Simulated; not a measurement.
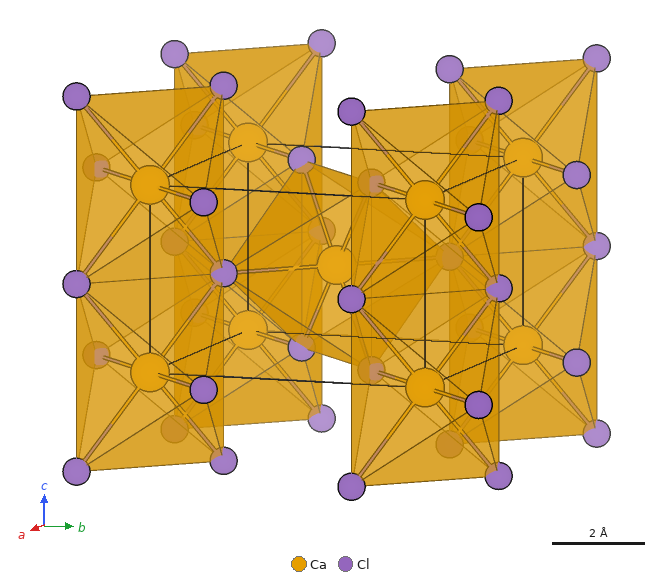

The figure gives a polyhedral picture of the atoms, viewed slightly off an axis. The lines enclose the conventional unit cell; boundary atoms appear with their images. Some neighbours outside the box are added.

Edges and angles: a = 6.41 Å, b = 6.41 Å, c = 4.16 Å, α = 90.00°, β = 90.00°, γ = 90.00°.

The bonds drawn are Ca–Cl up to 3.46 Å (cut-off distances).

The composition is CaCl$_{2}$.

Which space group does it belong to?

P4_2/mnm (No. 136), with Ca on 2a and Cl on 4f.

How many neighbours does Cl have, and of what kind?

Three Ca at about 2.7 Å.

In how many dimensions do the bonds extend?

The bonds build a three-dimensional framework.

Describe the polyhedral units and how they are joined.

The polyhedra are CaCl6 octahedra; they share corners and edges.

Provenance: a structure listed in the Materials Project. Earlier steps of the study may have refined or changed the cell and positions. The program was used for an electronic-structure calculation on it.

The run behind this (6 atoms in its input) took 60 s of wall time on 2 threads of AMD EPYC 7R13 (Zen 3), with a peak memory of 1 GiB. Command: `dft run input.yaml --threads 2 --pin off --max-ram 29491MiB --backend cpu --events-out ev --progress --plain --runs-dir out`. The host was shared, and the program was a development build.
